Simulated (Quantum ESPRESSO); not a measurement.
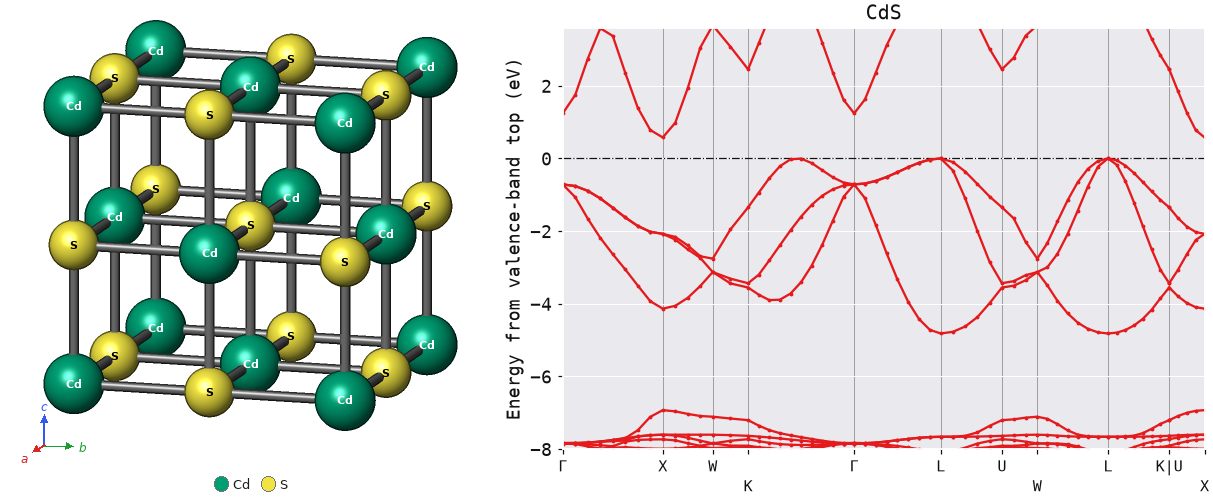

Band structure, beside the structure. Energies are counted from the top of the valence band. The path has few k points, so lines between them are rough.

Calculation on rocksalt CdS, space group Fm-3m, 2 atoms in the primitive cell; cubic a = 5.506 Å.

Method: r2SCAN, SG15 PBE 1.2, no spin polarisation, no spin-orbit coupling, 6×6×6 k mesh, 952 eV cutoff, Fermi-Dirac smearing of 0.05 eV (Quantum ESPRESSO).

Metal, semiconductor or insulator, and what is the gap?

A semiconductor. The gap along this path is 0.58 eV and indirect, from the valence-band top at L to the conduction-band bottom at X; the smallest direct gap is 1.96 eV, at Γ.

What are the direct gaps at X, Γ and U?

The direct gaps are 2.65 eV at X, 1.96 eV at Γ and 3.80 eV at U.

The potentials were made for another functional. LDA, GGA and most meta-GGA functionals understate gaps. The usual form of CdS is wurtzite or zincblende.

The r2SCAN band structure behind this (2 atoms in its input) took 2.3 min (wall time) on 2 MPI ranks of Intel Xeon 6975P-C (Granite Rapids). The host was shared with other jobs. Quantum ESPRESSO was version 7.5.
